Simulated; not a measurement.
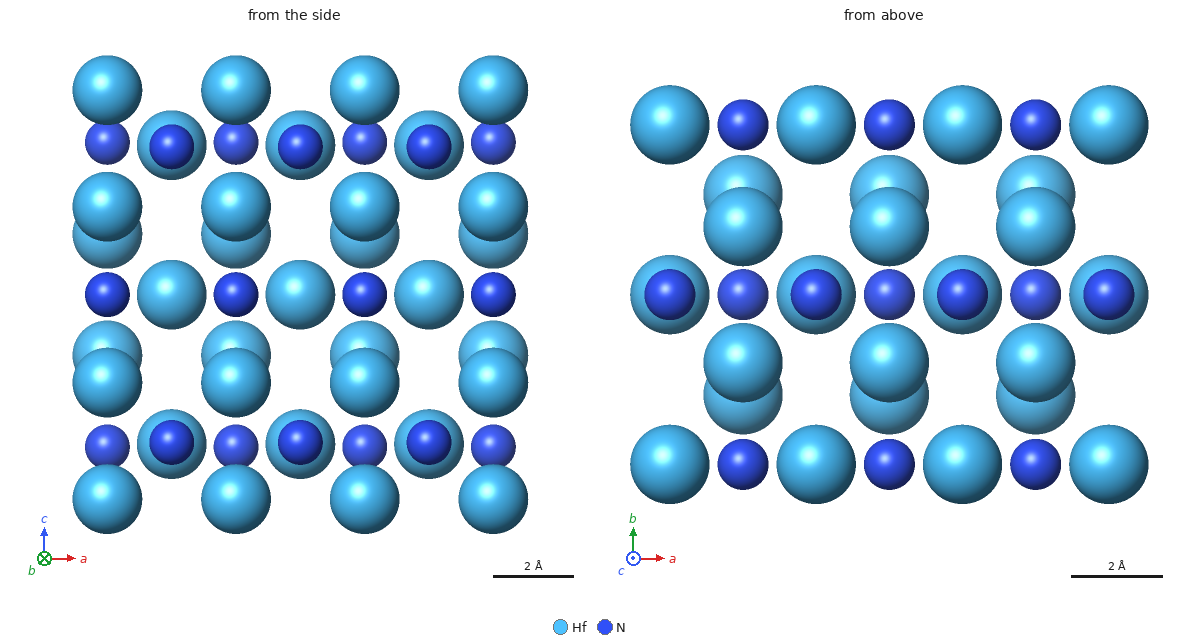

A spheres-only picture of a periodic slab, seen from the side and from above. The surface normal points up in side views; the vacuum is left out. 3×1 cells are drawn in the plane, with atoms at the edges repeated.

The cell holds 12 Hf, 6 N. The slab was cut from bulk Hf2N (P4_2/mnm).

Which species face the vacuum on either side?

Answer. The top face ends in Hf, the bottom face in Hf. The two faces are alike.

What is the slab's thickness, atom centre to atom centre?

Answer. About 10 Å from the lowest to the highest atom.

What layers make up the slab, from top to bottom?

Answer. Nine planes: Hf / HfN / Hf / Hf / HfN / Hf / Hf / HfN / Hf.

Which lattice plane is parallel to the surface?

Answer. (1 1 0).

Electronic-structure method: DFT PBEsol, scalar-relativistic, plane waves, PAW. Parameters: an energy cutoff of 420 eV, 11×5×1 k-mesh, Gaussian smearing of 0.1 eV, no spin polarisation.

What is the work function on either side?

Answer. 3.59 eV on both faces.

The structure comes from a structure based on an entry of the Materials Project, from which, or from its relaxed cell, a slab was cut. The atoms were relaxed in a fixed cell with DFT PBEsol, scalar-relativistic, plane waves, PAW.

A run of the PBEsol relaxation behind this (18 atoms in its input) took 14 min of wall time on 4 threads of Arm Neoverse V1, with a peak memory of 3.5 GiB. Command: `dft run input.yaml --threads 4 --pin off --max-ram 9216MiB --backend cpu --events-out ev --progress --plain --runs-dir out`. The host was shared, so the time is rough. The program was a development build.
